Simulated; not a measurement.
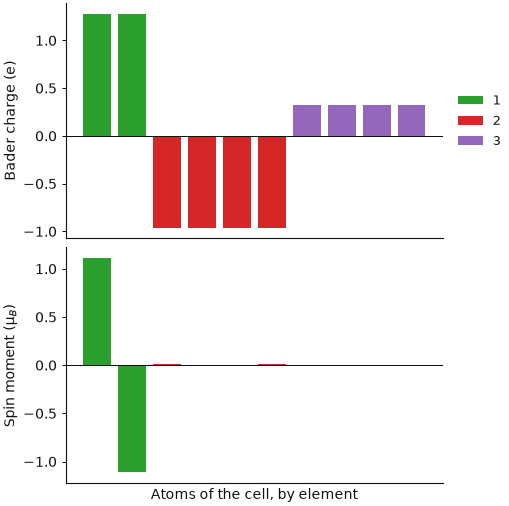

Bader charges of the atoms (positive: electrons lost), with their spin moments below.

System: NiAg2O2, space group R-3m (No. 166), 10 atoms in the cell, a database entry, rescaled.

Level of theory: DFT with PBE, PAW plane waves, U = 3.14 eV, J = 0.57 eV on Ni d, spin-polarised, 4×6×7 k mesh, 420 eV cutoff.

Q: Which number is which element?

A: 1 is Ni; 2 is O; 3 is Ag. The Bader charges are Ni +1.28 e, Ag +0.32 e and O −0.96 e.

Time and hardware: the run behind this (10 atoms in its input) took 2.4 min of wall time on 2 threads (processor not recorded). The program was a development build.
